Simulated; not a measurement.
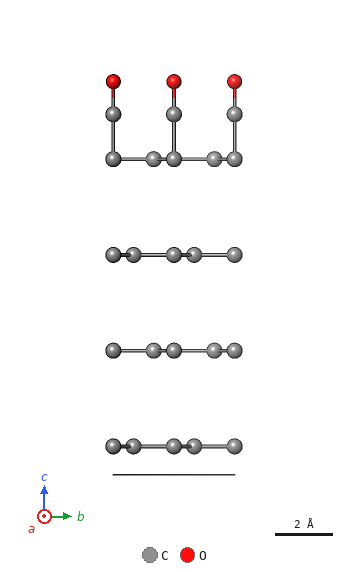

A slab of composition C$_{9}$O (cut from the P6_3/mmc phase), before the constrained relaxation. A ball-and-stick model of the 2 × 2 repeat of the cell, outlined in the plane, without the vacuum, seen along the a axis.

Case: CO put at a top C site. The slab is the (0 0 1) face of C with CO on it. 4 atoms are held fixed.

Level of theory: DFT PBE+D3(BJ), scalar-relativistic, plane waves, PAW.

Input
```yaml
crystal:
  lattice:
    - [2.4649796696, 0.0, 0.0]
    - [-1.2324898348, 2.1347350137, 0.0]
    - [0.0, 0.0, 30.2576501055]
  atoms:
    - { symbol: C, position: [0.0, 0.0, 0.2809206996] }
    - { symbol: C, position: [0.6666666667, 0.3333333333, 0.2809206918] }
    - { symbol: C, position: [0.0, 0.0, 0.3922716013] }
    - { symbol: C, position: [0.3333333333, 0.6666666667, 0.3922715935] }
    - { symbol: C, position: [0.0, 0.0, 0.503622503] }
    - { symbol: C, position: [0.6666666667, 0.3333333333, 0.5036224952] }
    - { symbol: C, position: [0.0, 0.0, 0.6149734048] }
    - { symbol: C, position: [0.3333333333, 0.6666666667, 0.614973397] }
    - { symbol: C, position: [0.0, 0.0, 0.667191604] }
    - { symbol: O, position: [0.0, 0.0, 0.7051985211] }
basis:
  ecutwfc: 420
kpoints:
  mp_grid: { grid: [12, 12, 1] }
hamiltonian:
  xc: pbe
  dispersion: d3bj
scf:
  occupations: { method: gaussian, width: 0.1 }
output:
  forces: true
  eigenvalues: true
  write_density: true
  write_potential: true
  elf: true
  volumetric_format: npy
relax:
  adjacent_minimum: "off"
  f_tol: 0.03
  max_steps: 70
  constraints: [{ sites: [0, 1, 2, 3] }]
efield:
  axis: 3
  dipole_correction: true
  ramp_width: 0.04
```

Command:
```bash
dft run input.yaml --threads 2 --pin off --max-ram 5120MiB --backend cpu --events-out ev --progress --plain --runs-dir out
```

Predict the outcome.

The largest moves, 1.82 Å, are those of C9 and O10. C9 goes along the normal (+c). Largest moves by element: C 1.82 Å, O 1.80 Å. The lattice vectors keep their values. Among the contacts that change: C7–C9 1.580 → 3.408 Å, C8–C9 2.126 → 3.692 Å, C9–O10 1.150 → 1.134 Å. Near contacts open, among them: C7–C9 (1.58 → 3.41 Å). The energy falls by 2.764 eV per cell of the calculation in 12 accepted moves (13 points after the start). Largest force component: 5.1 eV/Å at the start, 0.025 eV/Å at the end. The line search rejected the trial step at point 12 of the run, counted from 0. The run took 67 s on 2 threads of AMD EPYC 7R43 64-Core Processor (Zen 3), on a shared host, peak memory 0.47 GiB.

After the run, drawn alike:

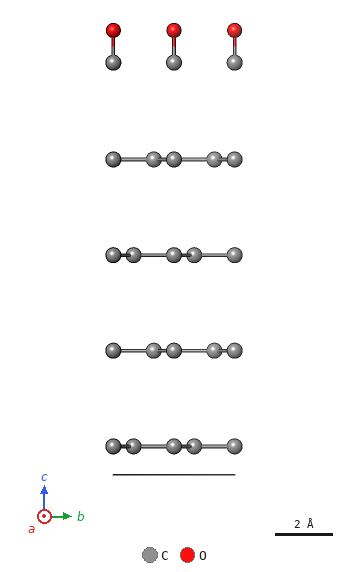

Limits of the set-up: the periodic images lie only 2.5 Å apart, so the values are limited by the cell's size.
